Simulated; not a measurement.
TiW

Input file:

```
crystal:
  lattice:
    - [1.5569898537, -2.2699883985, -0.0246656997]
    - [1.5569898537, 2.2699883985, 0.0246656997]
    - [0.0, 0.0488811978, 4.4997510692]
  atoms:
    - { symbol: Ti, position: [0.009411911, 0.009411911, 0.0] }
    - { symbol: W, position: [0.490588089, 0.490588089, 0.5] }
basis:
  ecutwfc: 420
kpoints:
  mp_grid: { grid: [14, 14, 8] }
hamiltonian:
  xc: pbesol
scf:
  occupations: { method: gaussian, width: 0.1 }
output:
  forces: true
  stress: true
  eigenvalues: true
  write_density: true
  write_potential: true
  elf: true
  volumetric_format: npy
```

Launched as:

```sh
dft run input.yaml --threads 1 --pin off --max-ram 1331MiB --backend cpu --events-out ev --progress --plain --runs-dir out
```

Below, planes, directions and counts refer to the conventional cell (a = 4.54 Å, b = 3.11 Å, c = 4.50 Å, α = 90.00°, β = 91.24°, γ = 90.00°).

Space group C2; a structure from a database of computed crystals, not necessarily the ambient phase; changed on purpose from its base cell (strained and moved within a subgroup); not relaxed (largest force 0.4 eV/Å); computed pressure about −3 GPa in this cell; computed without spin polarisation.

All numbers below come from an electronic-structure code, DFT PBEsol, scalar-relativistic, plane waves, PAW.

What will maps of the valence pseudo-density and electron localisation function show?

Answer. Ti–W (2.70 Å): ρ at the midpoint is about 0.33 e/Å³; the ELF is about 0.30 at the midpoint: no localised pair shows between them.
Ti–W (2.77 Å): ρ is about 0.31 e/Å³ halfway; the ELF is about 0.30 at the midpoint.

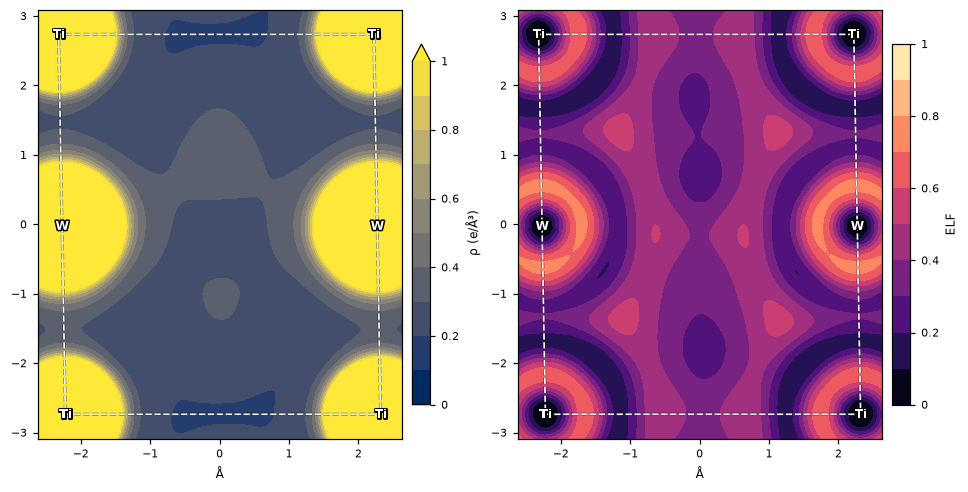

Computed valence pseudo-density and electron localisation function on the (011̄) plane of the conventional cell, in this order. 

In a PAW calculation such maps are meaningful between the atoms, not at the nuclei.

Time and hardware: the PBEsol single point behind this (2 atoms in its input) took 51 s of wall time on one thread (processor not recorded). The program was a development build.
